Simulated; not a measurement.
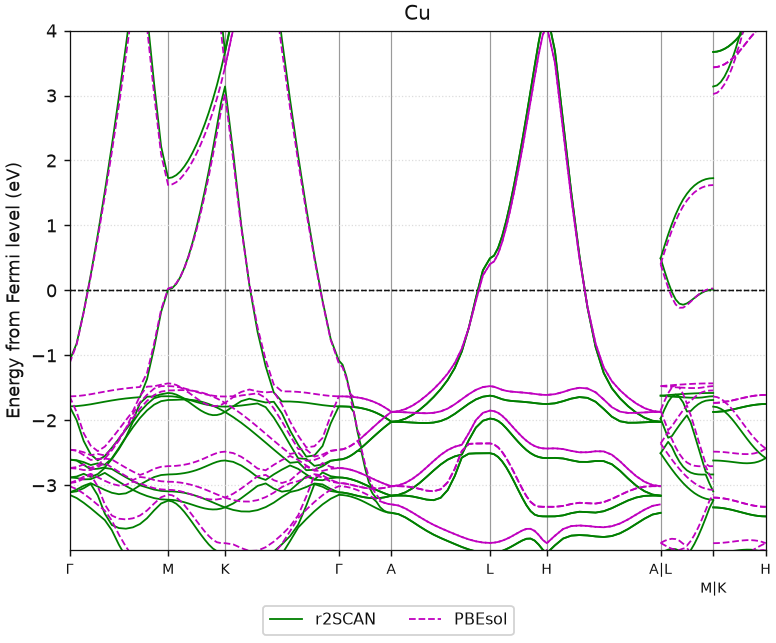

Band structures of hcp Cu, space group P6_3/mmc, 2 atoms in the cell (a = 2.534 Å, c = 4.113 Å (hexagonal axes)), by two methods on the same cell. Each is counted from its own Fermi level.

How do the methods compare?

Answer. Both give a metal. Levels within 1 eV of the Fermi level in either run differ by 0.05 eV on average and by 0.10 eV at most (between L and M). Filled levels 1 to 5 eV under it lie 0.14 eV higher on average in PBEsol than in r2SCAN.

Settings. r2SCAN: built-in PAW, no spin polarisation, no spin-orbit coupling, 12×12×7 k mesh, 500 eV cutoff, Fermi-Dirac smearing of 0.05 eV. PBEsol: PseudoDojo standard (PBEsol files), no spin polarisation, no spin-orbit coupling, 12×12×7 k mesh, 1252 eV cutoff, Fermi-Dirac smearing of 0.05 eV.

Bands are joined in order of energy. This isn't the form of Cu at room conditions, which is fcc. r2SCAN: the PAW data sets were made with another functional.

Wall-clock times with 2 atoms in the input: r2SCAN band structure, 5.2 s on 2 threads of Arm Neoverse V2; PBEsol band structure, 17 s on 2 threads of AMD EPYC 7571. Each time covers all that its run computed. The hosts were shared, so the times are rough. The program was a development build.
